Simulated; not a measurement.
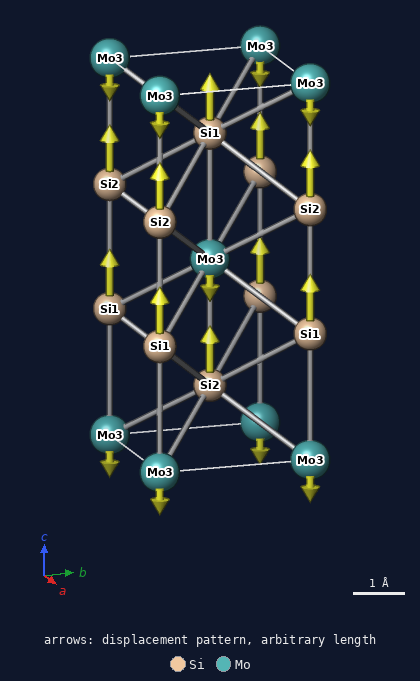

Phonons of crystalline Si2Mo relaxed at 3 GPa, space group I4/mmm (No. 139), at the zone centre. The optical levels lie at 287 (×2), 328, 341 (×2), 445 cm⁻¹. One mode is drawn. The yellow arrows give the relative displacements of the atoms. Style: ball-and-stick. Shown: the conventional cell (2 times the calculation's cell), slightly off an axis. Lengths and directions refer to the drawn axes.

The calculation used DFT LDA, scalar-relativistic, plane waves, PAW. Settings: plane-wave cutoff 420 eV; k-point mesh 18 × 18 × 18; occupations fermi dirac; smearing width 0.15 eV; target pressure 3 GPa; no spin polarisation.

The frequencies depend somewhat on the k-mesh and the smearing.

Q: To which level does it belong?

A: The level at 328 cm⁻¹. This is the A₂u mode, optical level 2 of 4, counted from below, infrared-active by symmetry. The Si sublattice moves against the Mo sublattice, along c; it stretches the Mo–Si bonds (2.60 Å); the kinetic energy is shared as Si 63 %, Mo 37 %. In this calculation the crystal has no gap, so free carriers would screen its infrared response.

Time and hardware: the LDA phonon run behind this took 4.7 min (wall time) on one thread of Intel Xeon Platinum 8175M (Skylake/Cascade Lake), with a peak memory of 1.8 GiB. The host was shared, so the time is rough. The program was a development build.
